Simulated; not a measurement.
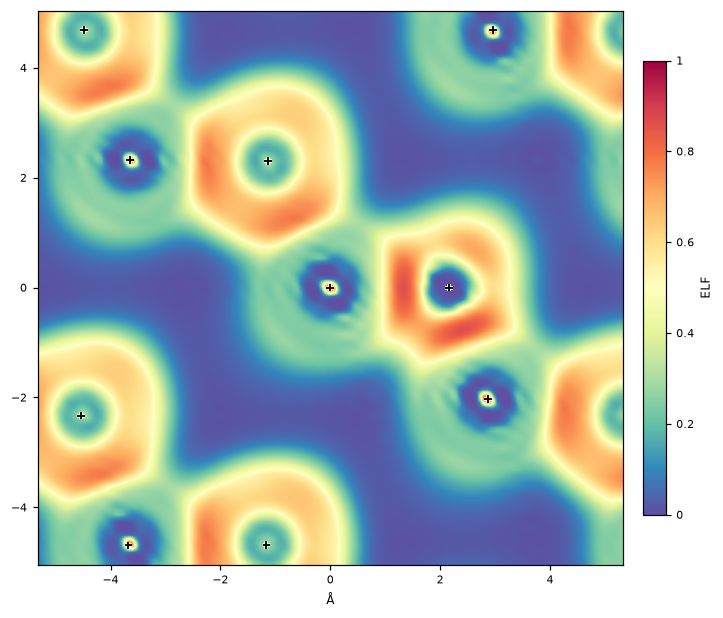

The ELF on a plane through atoms (crosses mark nuclei in the plane).

These are results of DFT PBE, scalar-relativistic, plane waves, PAW, not measurements.

Candidates:
A. Al, a = 4.04 Å, b = 4.04 Å, c = 4.04 Å, α = 90.00°, β = 90.00°, γ = 90.00°. Space group Fm-3m; computed without spin polarisation.
B. Ga16BAs15 (cell with a defect), a = 9.95 Å, b = 9.95 Å, c = 9.95 Å, α = 109.47°, β = 109.47°, γ = 109.47°. 
C. Ga16As15 (cell with a defect), a = 9.95 Å, b = 9.95 Å, c = 9.95 Å, α = 109.47°, β = 109.47°, γ = 109.47°. Spin-polarised.

Which candidate gave the map?

Candidate B: Ga16BAs15 on the (010) plane of the calculation cell, which holds Ga, B and As. Ga–B (2.16 Å): the ELF peaks at about 0.85 between the atoms. Ga–As (2.52 Å): the ELF peaks at about 0.80 between the atoms.

Timing: 3 timed runs behind this needed 4.7 s to 3.5 min of wall time each, on 1 to 8 threads of various AMD EPYC, Arm Neoverse and Intel Xeon processors. The hosts were shared, so the times are rough. The program was a development build.
